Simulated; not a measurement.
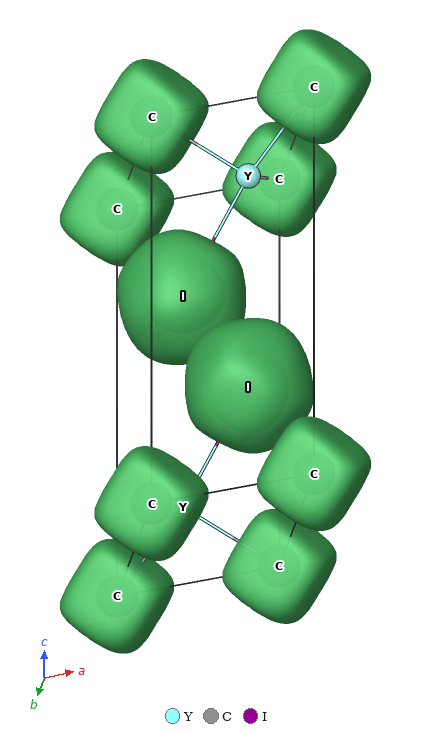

*Y2CI2. Isosurface of the ELF at 0.65 (green), seen at an oblique angle. Only the valence region is drawn (cores and ρ < 0.01 e/Å³ removed). Sticks mark near contacts.*

Space group P-3m1; a structure from a database of computed crystals, not necessarily the ambient phase; started from the database structure prototype, which need not be the ambient phase.

These are results of an electronic-structure code, DFT, HSE06, plane waves, PAW, not measurements.

Question: Describe the localisation domains.

Answer: The ELF exceeds this value in one region wrapped around C (its valence shell) and two regions wrapped around I (the valence shell of each), counted in one cell of 5 atoms. Regions shared between cells count once. Along the contacts the grid gives the following. Y–C (2.58 Å): the ELF peaks at about 0.80 in the valence shell of C, 0.7 Å from its nucleus, and is about 0.20 at the midpoint (no shared electron pair shows on this line). Y–I (3.10 Å): the ELF peaks at about 0.75 in the valence shell of I, 1.3 Å from its nucleus, and drops to about 0.15 between the two atoms: an ionic contact with no shared pair.

Question: Does the calculation make it a metal, or give it a gap?

Answer: It is gapped, with a Kohn–Sham gap of 1.2 eV on the k-point mesh (the band edges may lie off the mesh, which would make the gap smaller).

Timing: the HSE06 single point behind this (5 atoms in its input) took 76 s of wall time on 4 threads of Arm Neoverse N1, with a peak memory of 2.8 GiB. Launch command: `dft run input.yaml --threads 4 --pin off --max-ram 4608MiB --backend cpu --events-out ev --progress --plain --runs-dir out`. The host was shared, and the program was a development build.
